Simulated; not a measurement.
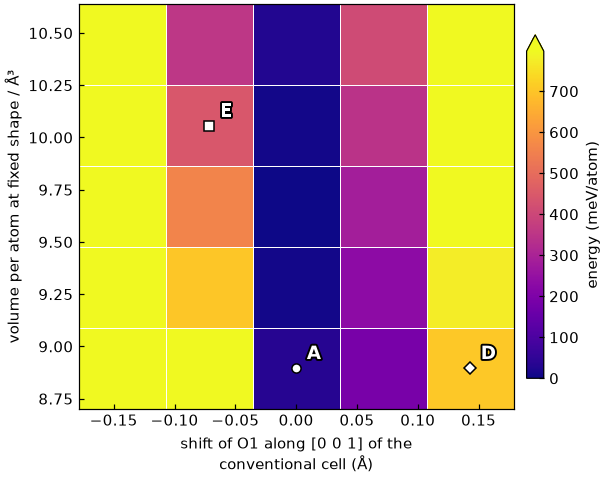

O (Fmmm, No. 69; 2 atoms in the cell). 
- The energy is mapped over a free internal coordinate and the cell.
- The first coordinate is: shift of O1 along [0 0 1] of the conventional cell, Cartesian (0 0 1), its symmetry partners moved as symmetry demands (measured in the relaxed cell); the second: volume per atom at fixed shape.
- Nothing is relaxed (all other coordinates fixed).
- The grid has 5 × 5 points.
- Points are written as (first, second).
- Energies: meV/atom, counted from the lowest grid point.
- The runs have no spin polarisation; a magnetic state may lie lower.
- These are results of DFT LDA, scalar-relativistic, plane waves, PAW, not measurements. Settings: cutoff 520 eV, k-mesh 20×20×20, gaussian smearing 0.15 eV, no spin polarisation.

The picture shows one coloured cell a grid point, one colour for all values above the top of the scale, lettered points.

### Rank the lettered points by energy, lowest first.

A (33 meV/atom), E (444 meV/atom), D (705 meV/atom).

The run behind this (2 atoms in its input) took 5.9 min of wall time on one thread of AMD EPYC 7R43 (Zen 3). Launch command: `dft run input.yaml --threads 1 --pin off --max-ram 2048MiB --backend cpu --events-out ev --progress --plain --runs-dir out`. The host was shared, so the time is rough. The program was a development build.
